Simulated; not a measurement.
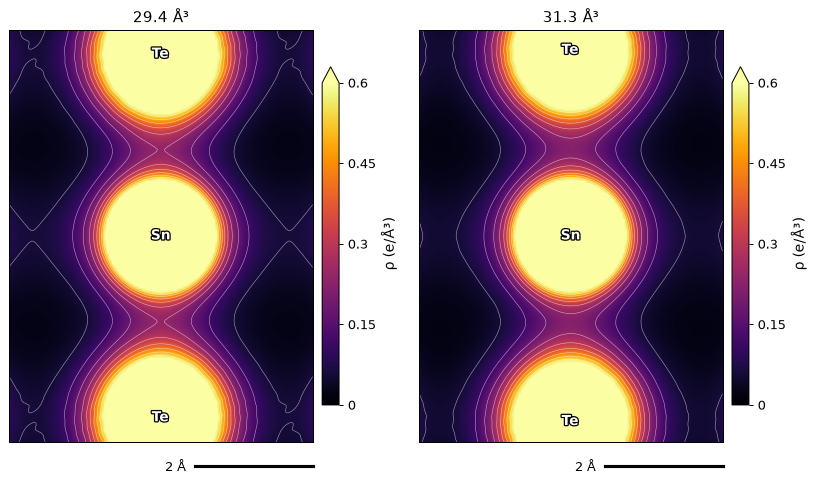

SnTe. The valence charge density (pseudo) of cells scaled evenly to different volumes (given per atom above each panel), on the (101̄) plane of each (indices in the axes of the cell below), at one length scale and on one colour scale.

These are results of Kohn-Sham DFT of a periodic cell, PBE, built-in PAW, not measurements.

The density is the valence pseudo-density of a PAW calculation; it isn't the true density close to the nuclei.

The largest cell:

```xyz
2
Lattice="0.0000 3.1509 3.1509 3.1509 0.0000 3.1509 3.1509 3.1509 0.0000" Properties=species:S:1:pos:R:3 pbc="T T T"
Te    3.1509    3.1509    3.1509
Sn    0.0000    0.0000    0.0000
```

| volume (Å³/atom) | Sn–Te contact in the plane (Å) | ρ at its midpoint (e/Å³) | pressure (GPa) | gap on the mesh (eV) | 
| --- | --- | --- | --- | --- |
| 29.40 | 3.087 | 0.247 | 5.7 | 0.60 | 
| 30.03 | 3.108 | ? | ? | ? | 
| 31.28 | 3.151 | 0.224 | 2.2 | 0.66 | 

Q: What values belong in the row with question marks?

A: Over the known rows ln ρ falls by 1.53 per Å of Sn–Te distance (the line through the two), which gives 0.239 e/Å³ at 3.108 Å; the calculation gives 0.239 e/Å³. For the pressure, a straight line in volume between the neighbouring rows gives 4.5 GPa; the calculation gives 4.4. For the gap on the mesh, a straight line in volume between the neighbouring rows gives 0.62 eV; the calculation gives 0.64.

Time and hardware: 3 timed runs behind this (PBE single point; inputs of 2 atoms) took 2 to 2.3 s of wall time each, on 2 threads of Arm Neoverse N1. Launch command: `dft run input.yaml --threads 2 --pin off --max-ram 5120MiB --backend cpu --events-out ev --progress --plain --runs-dir out`. The hosts were shared, and the program was a development build.
